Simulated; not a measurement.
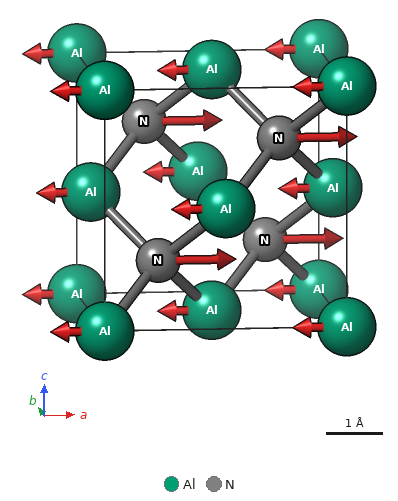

The lowest optical mode of a crystal of AlN, space group F-43m (No. 216), at the zone centre. The red arrows are the displacements of the atoms (eigenvector over the root of the mass), of arbitrary overall length and sign. Style: ball-and-stick. Shown: the conventional cell (4 times the calculation's cell), from a free direction. Lengths and directions refer to the drawn axes.

All numbers below come from an electronic-structure code, DFT PBE, scalar-relativistic, plane waves, PAW. (plane-wave cutoff 420 eV; k-point mesh 10 × 10 × 10; occupations gaussian; smearing width 0.05 eV; no spin polarisation)

Frequencies are those without the non-analytic (LO–TO) term.

**Is this crystal at a minimum with respect to the drawn distortion?**

Yes: this softest mode has a real frequency, and so have all others here. That speaks for this wave vector alone: the rest of the zone isn't judged here. This is the T₂ mode (triply degenerate; one member of the set is drawn) at 19.7 THz, the only optical level, infrared- and Raman-active by symmetry. The N sublattice moves against the Al sublattice, along a; the kinetic energy is shared as N 66 %, Al 34 %.

Run time: the PBE phonon run behind this took 3.8 s (wall time) on 2 threads of Intel Xeon Platinum 8259CL (Skylake/Cascade Lake), with a peak memory of 0.39 GiB. Launch command: `dft run input.yaml --threads 2 --pin off --max-ram 5120MiB --backend cpu --events-out ev --progress --plain --runs-dir out`. The host was shared with other jobs. The program was a development build.
